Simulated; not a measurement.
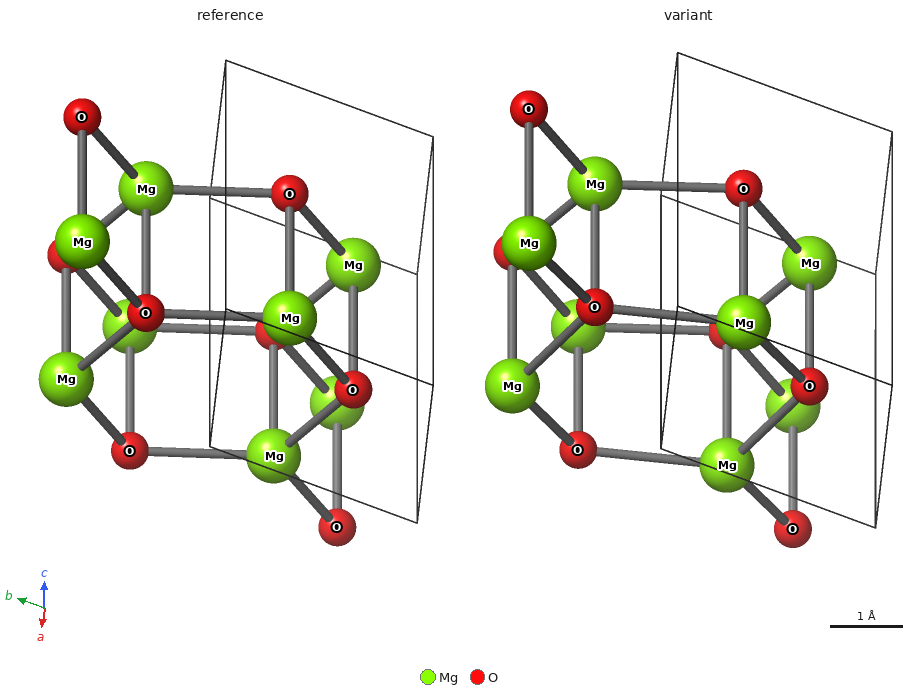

Left: a symmetric starting cell of MgO. Right: the same structure after one change, at the same scale. A ball-and-stick model of the cell of the calculation, repeated 2 × 2 × 1 with one cell outlined, seen from a free direction.

Method: DFT PBE, scalar-relativistic, plane waves, PAW. Settings: plane-wave cutoff 420 eV; k-point mesh 9 × 9 × 6; occupations gaussian; smearing width 0.02 eV; no spin polarisation.

> Which change leads from the left to the right?

The cell is strained by +2.0 % along c and +3.5 % across it (volume +9.3 %) and atoms are displaced by up to 0.10 Å (root mean square over those that move 0.06 Å) relative to the cell. No relaxation follows. The starting cell wasn't computed here and needn't be at equilibrium, so the pressure needn't be due to the change alone.

> How do the computed properties respond?

Among the bonded contacts that change: Mg–O 2.089 → 2.013 to 2.249 Å, Mg–O 2.013 → 2.084 to 2.090 Å. The space group (tolerance 0.01 Å) goes from P6_3/mmc (No. 194) to P3m1 (No. 156). The pressure is −5.3 GPa (not all of it need come from the change, since the unchanged cell can be under pressure at this level too). The principal stresses (compression positive) are −2.7 GPa along c and −6.6 GPa across it. The largest force is 1.1 eV/Å, on a Mg atom. The forces point straight back along the displacements (cosine −0.98).

Run time: the PBE single point behind this (4 atoms in its input) took 3.2 s of wall time on one thread (processor not recorded). The program was a development build.
